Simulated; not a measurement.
A series of calculations on CsHgCl$_{3}$

### Relaxation

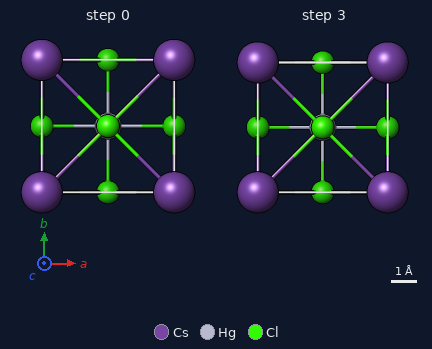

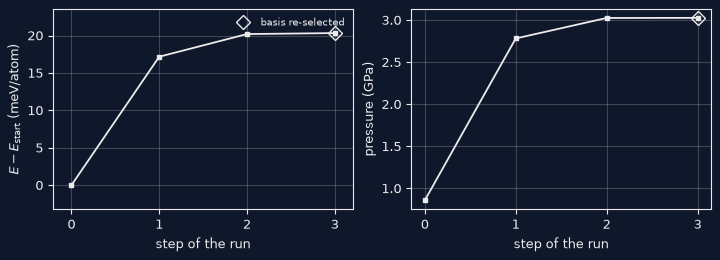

First and last geometry of a relaxation of crystalline CsHgCl$_{3}$ (set up in Pm-3m), with the history of the run. The picture is a ball-and-stick view of the cell of the calculation, seen along the c axis.

Case: relaxed at 3 GPa.

All numbers below come from DFT PBE, scalar-relativistic, plane waves, PAW.

Input
```yaml
crystal:
  lattice:
    - [5.3454878285, 0.0, 0.0]
    - [0.0, 5.3454878285, 0.0]
    - [0.0, 0.0, 5.3454878285]
  atoms:
    - { symbol: Cs, position: [0.0, 0.0, 0.0] }
    - { symbol: Hg, position: [0.5, 0.5, 0.5] }
    - { symbol: Cl, position: [0.0, 0.5, 0.5] }
    - { symbol: Cl, position: [0.5, 0.0, 0.5] }
    - { symbol: Cl, position: [0.5, 0.5, 0.0] }
basis:
  ecutwfc: 420
kpoints:
  mp_grid: { grid: [8, 8, 8] }
hamiltonian:
  xc: pbe
scf:
  occupations: { method: gaussian, width: 0.1 }
output:
  forces: true
  stress: true
  eigenvalues: true
  write_density: true
  write_potential: true
  elf: true
  volumetric_format: npy
relax:
  adjacent_minimum: "off"
  f_tol: 0.008
  max_steps: 50
  cell: { stress_tol: 0.08, p_target: 3.0 }
```

Command:
```bash
dft run input.yaml --threads 1 --pin off --max-ram 2560MiB --backend cpu --events-out ev --progress --plain --runs-dir out
```

Question: What do the curves and the structures tell?

Answer: It converged. After 2 accepted moves (3 points after the start) the energy has risen by 20.3 meV per atom. With the target pressure of 3 GPa, the enthalpy E + pV changes by −12.1 meV per atom. All forces vanish by symmetry, so only the cell relaxes. The pressure goes from 0.86 to 3.03 GPa. The SCF was repeated once at an unchanged geometry on a basis and grid sized afresh for the cell, which shifted the energy by 0.1 meV per atom at most. No atom moves by more than 0.005 Å relative to the cell. The drawn cell changes as follows: a = b = c 5.345 → 5.243 Å (−1.9 %); the volume changes by −5.7 %. Near-neighbour distances that change, for instance: Cs1–Cl3 3.780 → 3.707 Å, Hg2–Cl3 2.673 → 2.621 Å. The space group stays Pm-3m (No. 221).

| step | E − E(0), meV/atom | pressure, GPa | volume, Å³/atom | note |
| --- | --- | --- | --- | --- |
| 0 | 0.00 | 0.86 | 30.549 |  |
| 1 | 17.16 | 2.78 | 28.985 |  |
| 2 | 20.19 | 3.02 | 28.817 |  |
| 3 | 20.32 | 3.03 | 28.817 | same geometry, new basis |

### Relaxation

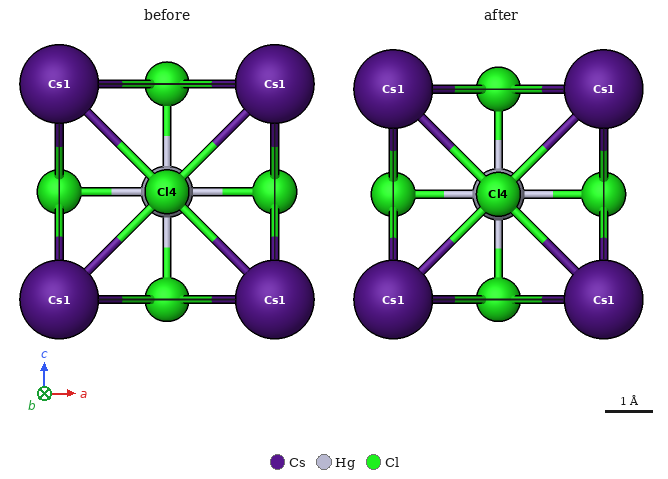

The structure of crystalline CsHgCl₃ (set up in Pm-3m) before (left) and after (right) a relaxation, at one scale.

Style: ball-and-stick. Shown: the cell of the calculation, along the b axis.

Case: relaxed at 60 GPa.

Method: DFT PBE, scalar-relativistic, plane waves, PAW. Set-up: plane-wave cutoff 420 eV; k-point mesh 8 × 8 × 8; occupations gaussian; smearing width 0.1 eV; target pressure 60 GPa; no spin polarisation; cell and atoms relaxed; force threshold 0.008 eV/Å; at most 50 steps.

Question: Describe what moved and what it gained.

Answer: Over 3 accepted moves (5 points after the start) the energy rises by 437 meV per atom. With the target pressure of 60 GPa, the enthalpy E + pV changes by −72.5 meV per atom. All forces vanish by symmetry, so only the cell relaxes. Pressure: 43.78 GPa at the start and 60.00 GPa at the end. The line search rejected the trial step at point 1 of the run, counted from 0. At 1 point the geometry stayed and the basis and grid were re-selected for the new cell (energy shift of 0.2 meV per atom at most each time). The atoms keep their places relative to the cell (all moves are under 0.005 Å). Cell: a = b = c 4.604 → 4.494 Å (−2.4 %). Volume −7.0 %. Some distances before and after: Cl–Cs 3.255 → 3.178 Å, Cl–Hg 2.302 → 2.247 Å. The space group stays Pm-3m (No. 221). The run took 40 s on 1 thread of Intel(R) Xeon(R) Platinum 8375C CPU @ 2.90GHz (Ice Lake), on a shared host, peak memory 0.49 GiB.

### Series

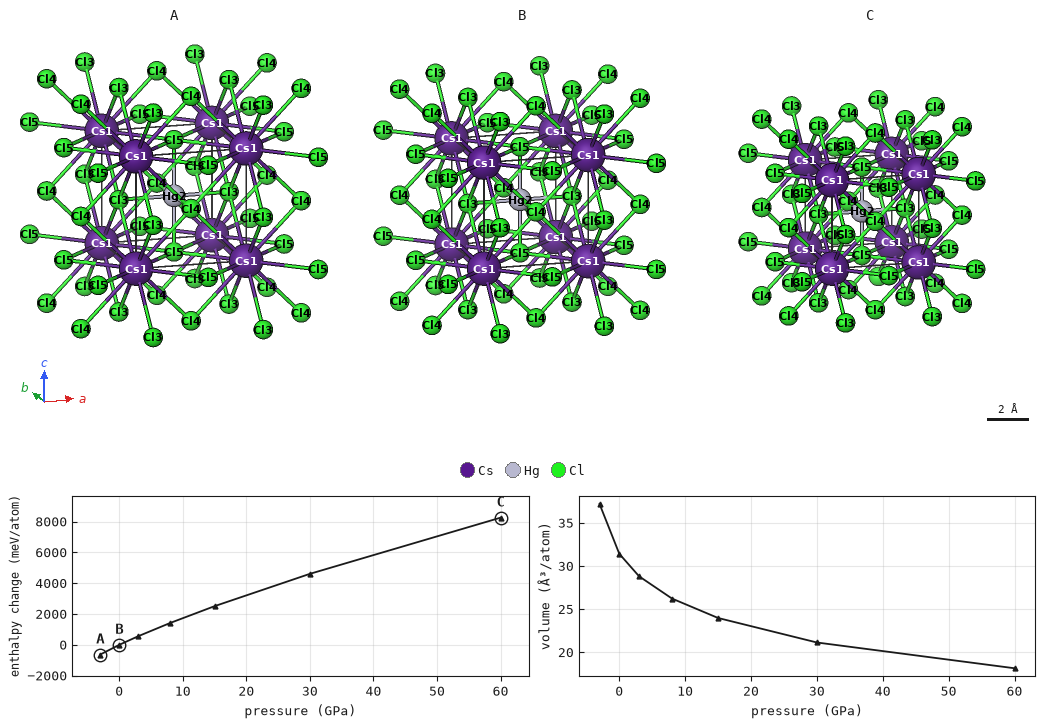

Members of a series of calculations on crystalline CsHgCl3 (set up in Pm-3m), marked on the first curve. The picture is a ball-and-stick view of the cell of the calculation, seen slightly off an axis.

Theory: DFT PBE, scalar-relativistic, plane waves, PAW. Settings: plane-wave cutoff 420 eV; k-point mesh 8 × 8 × 8; occupations gaussian; smearing width 0.1 eV; no spin polarisation.

Describe the series.

The structure is relaxed at several pressures. A (pressure −3.0 GPa): enthalpy change −632 meV/atom, volume 37.20 Å³ per atom. B (pressure 0.0 GPa): enthalpy change 0.0 meV/atom, volume 31.42 Å³ per atom. C (pressure 60.0 GPa): enthalpy change 8257 meV/atom, volume 18.15 Å³ per atom. The rest compares A with C. Cell: a = b = c 5.708 → 4.494 Å (−21.3 %). Volume −51.2 %. Some distances before and after: Cl–Cs 4.036 → 3.178 Å, Cl–Hg 2.854 → 2.247 Å.
